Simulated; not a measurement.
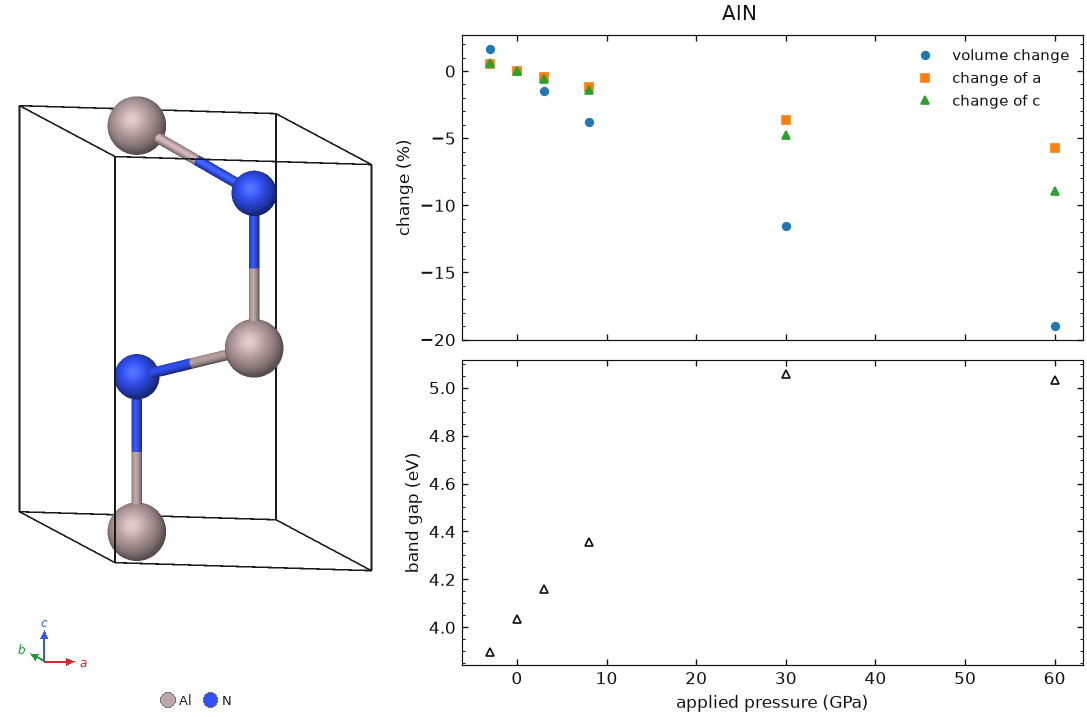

Plotted: volume change, band gap, change of a and change of c against applied pressure for AlN, space group P6_3mc (No. 186). The conventional cell is drawn beside the plot.

Cell as given: a = 3.130 Å, b = 3.130 Å, c = 5.018 Å, α = 90.00°, β = 90.00°, γ = 120.00°; 4 atoms.

Computed with an electronic-structure code: volume, enthalpy and cell of a crystal along a series of hydrostatic pressures at zero temperature, keeping its symmetry; changes are against the given cell; the k mesh follows the cell and the gap; plane waves with PAW datasets, Γ-centred k mesh. Level: PBE, no spin polarisation.

- wave cutoff: 420 eV
- occupations: Gaussian
- k mesh at zero pressure: 12×12×6
- smearing width at zero pressure: 0.02 eV

The change of b equals the change of a.

The point at applied pressure 15 GPa is left out of the plot. What does the calculation give there?

```json
{"applied pressure (GPa)": "15", "volume change (%)": "-6.59", "band gap (eV)": "4.604", "change of a (%)": "-2.08", "change of c (%)": "-2.57"}
```

Note: far from the equilibrium volume.

Cost: 7 timed runs behind this (inputs of 4 atoms) needed 4.9 to 33 s of wall time each (median 20 s), on 1 to 4 threads of Arm Neoverse V1. For example: PBE cell relaxation, 4.9 s on 4 threads. The hosts were shared, so the times are rough. The program was a development build.
